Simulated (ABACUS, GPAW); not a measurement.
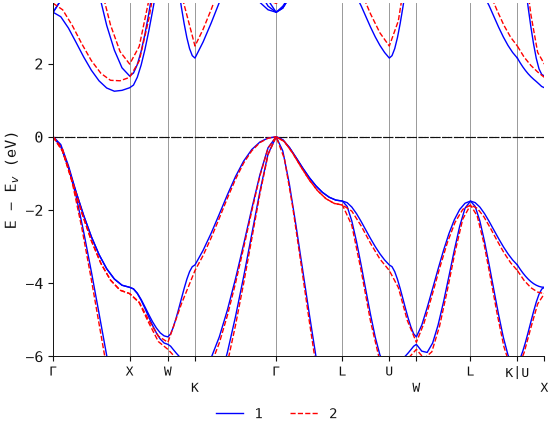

Band structures of zincblende BP, space group F-43m, 2 atoms in the primitive cell (cubic a = 4.538 Å), by two methods on the same cell. Each is counted from its own valence-band top.

### Which curve is which? The methods: PBE (ABACUS), M06-L (GPAW).

1 is PBE (ABACUS); 2 is M06-L (GPAW). PBE (ABACUS) gives a gap of 1.25 eV along the path and M06-L (GPAW) gives a gap of 1.53 eV along the path.

Settings. PBE (ABACUS): SSSP 1.3 efficiency PBE, no spin polarisation, no spin-orbit coupling, 748 eV cutoff, Fermi-Dirac smearing of 0.05 eV (ABACUS). M06-L (GPAW): GPAW PAW data sets (gpaw-data 1.2.1), no spin polarisation, no spin-orbit coupling, 10×10×10 k mesh, 800 eV cutoff, Fermi-Dirac smearing of 0.05 eV (GPAW).

The two runs differ in program as well. M06-L (GPAW): the PAW data sets were made with another functional. PBE (ABACUS): the density is read from an earlier self-consistent run, whose mesh may be coarse. LDA, GGA and most meta-GGA functionals understate gaps.

Wall time with 2 atoms in the input: M06-L band structure in GPAW, 2.2 min on one thread of Arm Neoverse V1. Time covers all that its run computed. The hosts were shared with other jobs, which can slow a run.
